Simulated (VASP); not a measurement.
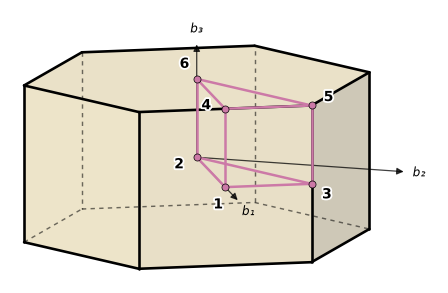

The first Brillouin zone of a primitive hexagonal lattice (hP; extended symbol hP2) is drawn with its special points numbered. Crystal: GaAs, the end point of a relaxation with VASP Kohn-Sham DFT of a periodic cell, PBE, VASP PAW PBE potentials, recommended in VASP. Symmetry computed with spglib at a tolerance of 0.002 Å; standard conventional cell.

a = 4.053 Å, b = 4.053 Å, c = 6.680 Å, α = 90.00°, β = 90.00°, γ = 120.00°.

Labels and path follow the convention of Hinuma et al. (2017), as computed by seekpath; the arrows show the directions of the reciprocal primitive vectors b₁, b₂, b₃, in which coordinates are given.

**Which special point is each number?**

```
no.  label      coordinates
  1      M      (1/2, 0, 0)
  2      Γ        (0, 0, 0)
  3      K    (1/3, 1/3, 0)
  4      L    (1/2, 0, 1/2)
  5      H  (1/3, 1/3, 1/2)
  6      A      (0, 0, 1/2)
```

Run time: the PBE cell relaxation behind this (4 atoms in its input) needed 2.2 min on one MPI rank of AMD EPYC 9R45 (Zen 5). Launch command: `mpirun -np 1 vasp_std > vasp.out`. The host was shared, so the time is rough.
